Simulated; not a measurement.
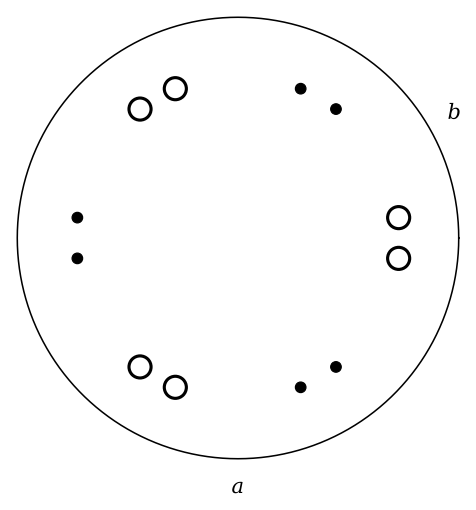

Stereographic projection: filled dots lie in the upper hemisphere, open rings in the lower. The c axis points at the viewer. The poles are all faces of one general form. Computed from the symmetry operations of a computed or model structure of composition TePt.

**Name the crystal class.**

-3m (D3d), order 12, trigonal system: one threefold axis, three twofold axes, three mirror planes, an inversion centre.

**Can such a crystal be piezoelectric, pyroelectric or chiral?**

It is centrosymmetric, so neither piezoelectric nor pyroelectric; it is not chiral.

The r2SCAN single point behind this (4 atoms in its input) took 32 s (wall time) on 2 threads (processor not recorded). The program was a development build.
